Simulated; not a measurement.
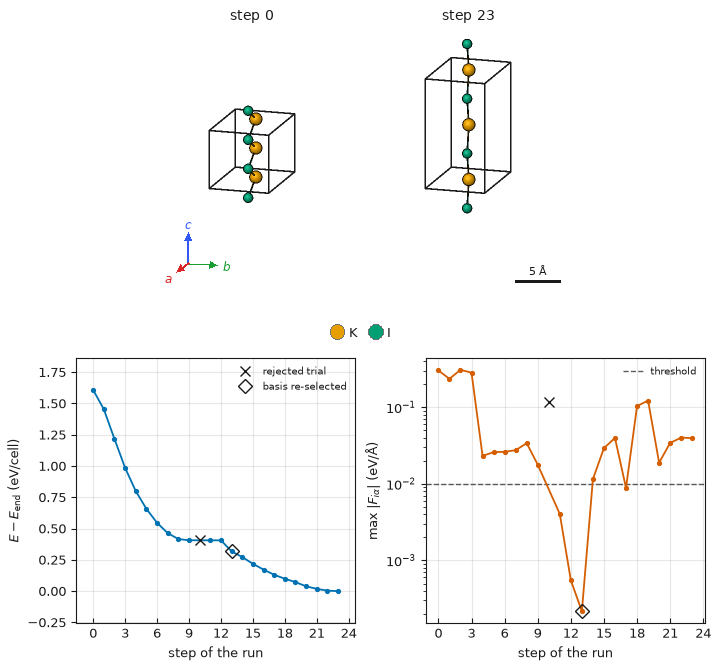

First and last geometry of a relaxation of a wire of composition KI, with the history of the run. The picture is a ball-and-stick view of the 2 repeat of the cell, with the vacuum cut short, seen slightly off an axis.

Case: strip chain of atoms.

Computed with an electronic-structure code, DFT r2SCAN, scalar-relativistic, plane waves, PAW. Settings: plane-wave cutoff 500 eV; k-point mesh 1 × 1 × 19; occupations gaussian; smearing width 0.05 eV; collinear spin; cell relaxed at fixed a, b, alpha, beta, gamma; force threshold 0.01 eV/Å; at most 45 steps.

Q: Did the run converge, and what did it change?

A: The run was cut off at its time limit before the relaxation converged, so the last structure is only a point on the way. After 21 accepted moves (23 points after the start) the energy has fallen by 1.608 eV per cell of the calculation. The largest force component goes from 0.3 to 0.04 eV/Å. The line search rejected the trial step at point 10 of the run, counted from 0. The SCF was repeated once at an unchanged geometry on a basis and grid sized afresh for the cell, which shifted the energy by 87.9 meV per cell of the calculation at most. The largest moves relative to the layer's centre, 1.12 Å, are those of K and I atoms. Largest moves by element: K 1.12 Å, I 1.12 Å. Along the periodic axis the drawn cell goes c 6.766 → 12.780 Å (+88.9 %). Some distances before and after: I–I 3.383 → 6.390 Å, K–K 3.383 → 6.390 Å, I–K 3.333 → 3.257 Å. Bond angles that change, for instance: I–K–I 61.0° → 157.6°, K–I–K 61.0° → 157.6°. The program noted that the starting moments weren't kept. Cost: 19 min on 2 threads of Arm Neoverse V2 (shared host), peak memory 1.8 GiB.
